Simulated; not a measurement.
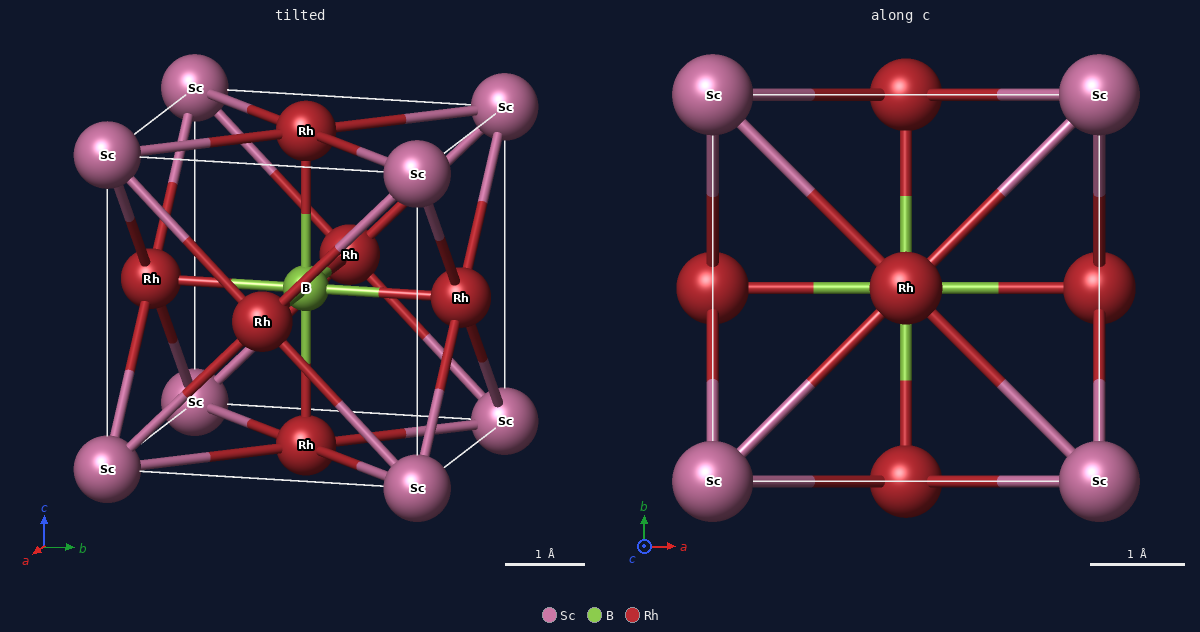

Crystal structure, ball-and-stick style, seen slightly off an axis and along the c axis. The wireframe shows the conventional unit cell.

ScBRh$_{3}$, cubic antiperovskite, space group Pm-3m (No. 221), a = 4.118 Å, b = 4.118 Å, c = 4.118 Å, α = 90.00°, β = 90.00°, γ = 90.00°. The initial geometry was a structure as deposited in the Crystallography Open Database. Earlier steps of the study may have refined or changed the cell and positions. A calculation with the program used it as input.

This one geometry was computed with an electronic-structure code (DFT, plane waves, PAW) at four levels of theory: r2SCAN, PBE, PBE with spin-orbit coupling and LDA.

> Which level gives the highest pressure at this volume, and what does that say about its equilibrium volume?

Highest: PBE (0.0 GPa) and PBE with spin-orbit coupling (0.0 GPa), which points to the largest equilibrium volume. Lowest, with the smallest volume: LDA (-11.9 GPa). Levels within 0.5 GPa of each other can't be told apart.

> How does the band gap change with the level of theory?

All levels give a metal.

> Collect the results in a table.

| level | cutoff (eV) | k-mesh of the run's cell | gap (eV) | pressure (GPa) |
| --- | --- | --- | --- | --- |
| r2SCAN | 500 | 10×10×10 | metal | -3.9 |
| PBE | 420 | 10×10×10 | metal | 0.0 |
| PBE with spin-orbit coupling | 420 | 10×10×10 | metal | 0.0 |
| LDA | 420 | 10×10×10 | metal | -11.9 |

Gaps are taken on the k-mesh, the band path or extra points of each run.

Wall times with 5 atoms in the input: PBE single point, 75 s; r2SCAN single point, 98 s; LDA single point, 99 s; PBE single point with spin-orbit coupling, 2.6 min. They ran on one thread of AMD EPYC 7R43 (Zen 3). Launch command: `dft run input.yaml --threads 1 --pin off --max-ram 2560MiB --backend cpu --events-out ev --progress --plain --runs-dir out`. Each time covers all that its run computed. The hosts were shared, so the times are rough. The program was a development build.
